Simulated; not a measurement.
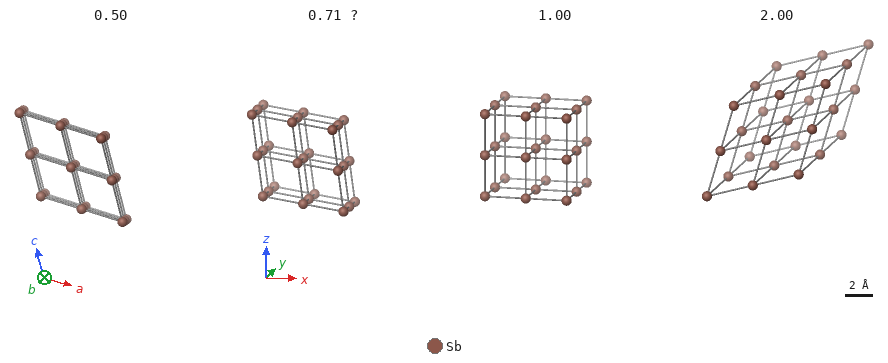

A scan of a crystal of Sb (Pm-3m): the ratio of the cell's length along [111] to its lengths across, counted as 1 for the reference, is changed at fixed volume (a trigonal path), with the atoms kept at their fractional coordinates. x, y and z are the Cartesian axes of the input. Style: ball-and-stick. Shown: the cell of the calculation, repeated 2 × 2 × 2 with one cell outlined, slightly off an axis.

Computed with an electronic-structure code, DFT PBEsol, scalar-relativistic, plane waves, PAW. (plane-wave cutoff 420 eV; k-point mesh 16 × 16 × 16; occupations gaussian; smearing width 0.15 eV; no spin polarisation). Energies (free energies at the smearing named) are counted from the cell as listed in its source, which wasn't relaxed.

| axial ratio over its reference value | E − E(ref) (meV/atom) |
| --- | --- |
| 0.50 | 281 |
| 0.60 | 273 |
| 0.71 | ? |
| 0.85 | 42 |
| 1.00 | 0 |
| 1.20 | 64 |
| 1.41 | 191 |
| 1.70 | 317 |
| 2.00 | 355 |

**Fill in the missing row.**

A straight line between the two neighbours gives 171 meV/atom. A cubic through the four nearest rows (0.50, 0.60, 0.85, 1.00) gives, with Lagrange weights, (−0.2552)(281) + (0.8526)(273) + (0.5104)(42) + (−0.1078)(0) = 182 meV/atom. The calculation gives 153 meV/atom, so the cubic is 29 meV/atom too high and the straight line 18 meV/atom too high, as the curve bends upwards here.

The whole profile:

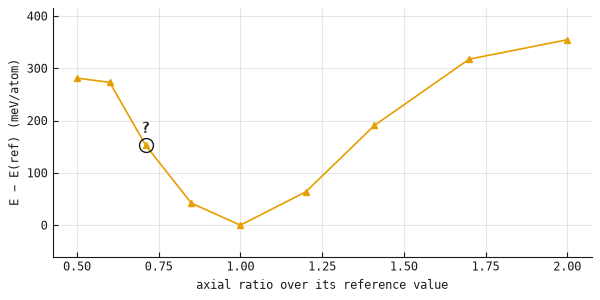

Timing: 9 of the runs behind this (PBEsol single point) took 3.2 to 9.3 s of wall time each (median 8.9 s), on one thread of Arm Neoverse V1. Launch command: `dft run input.yaml --threads 1 --pin off --max-ram 2560MiB --backend cpu --events-out ev --progress --plain --runs-dir out`. The hosts were shared, so the times are rough. The program was a development build.
